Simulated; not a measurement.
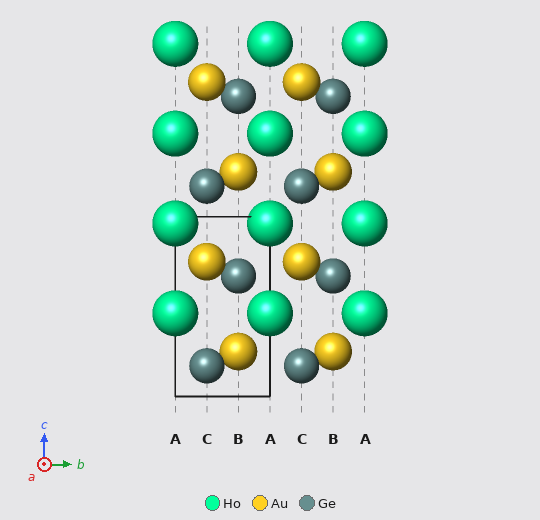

Projection along an edge of the hexagonal mesh, stacking direction c upwards. The dashed lines mark the three columns A (0, 0), B (1/3, 2/3) and C (2/3, 1/3). The sequence starts with the first layer at or above the cell's origin.

HoGeAu (space group P6_3mc, No. 186): the input geometry of an electronic-structure calculation (not necessarily at equilibrium).

### List the layers of one repeat.

Ge(C) – Au(B) – Ho(A) – Ge(B) – Au(C) – Ho(A) (six layers in 7.23 Å).

### How are the Ge layers alone stacked?

Ge layers alone: CB, the hexagonal close-packed type.

### Which positions between or in the Ge layers do the other atoms fill?

Au: two tetrahedral sites; Ho: two octahedral sites, counted in one hexagonal cell.

Timing: the run behind this (6 atoms in its input) took 48 s of wall time on 2 threads (processor not recorded). The program was a development build.
